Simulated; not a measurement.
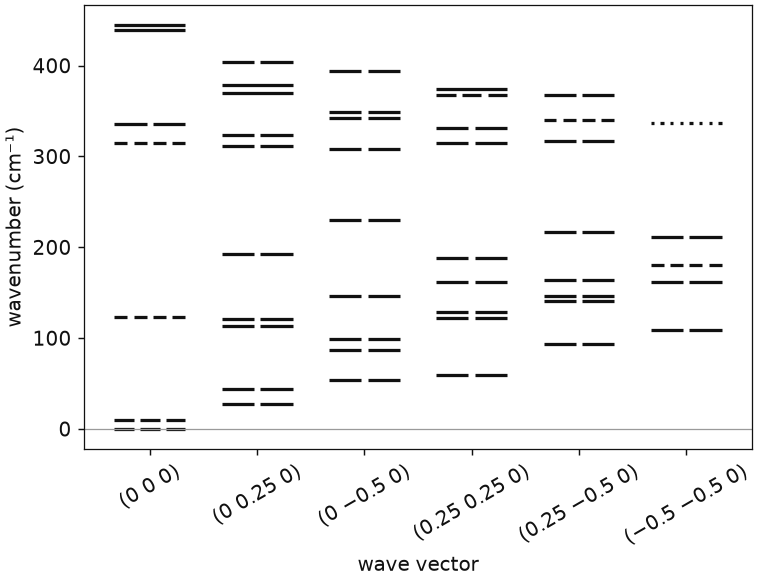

The picture above shows the phonon frequencies at several wave vectors (in fractions of the reciprocal vectors of the given cell). Imaginary frequencies are drawn as negative.

How it was computed, with an electronic-structure code: harmonic phonon frequencies at the irreducible points of a q mesh with atoms at rest in the given cell, q in fractions of the reciprocal cell vectors, no long-range term at q = 0, imaginary frequencies are negative, the first points where there are many; plane waves with PAW datasets. Level: PBE, no spin polarisation.

Question: For which of these solids was it computed?
A. GeS₂, P4_2/nmc (No. 137), 26.8 Å³/atom
B. Rh, Fm-3m (No. 225), 13.8 Å³/atom
C. Ti, Fm-3m (No. 225), 17.8 Å³/atom

Answer: A, GeS₂: modes from 0.0 to 444.8 cm⁻¹. The others give: Rh, modes from 0.0 to 242.8 cm⁻¹; Ti, modes from 0.0 to 194.8 cm⁻¹.

For GeS₂, limits of the calculation: response not fully shown to be converged on the k mesh; phonon interpolation lacks quadrupole term; vibrations at or below zero; weakly bound, no dispersion correction.

For Rh, limits of the calculation: metal sensitive to the k mesh.

For Ti, limits of the calculation: metal sensitive to the k mesh.

Run times: 3 timed runs behind this (PBE phonon) took 43 s to 16 min of wall time each, on 1 to 4 threads of various AMD EPYC and Intel Xeon processors. Launch command of the longest: `dft run input.yaml --threads 4 --pin off --max-ram 12288MiB --backend cpu --events-out ev --progress --plain --runs-dir out`. The hosts were shared, so the times are rough. The program was a development build.
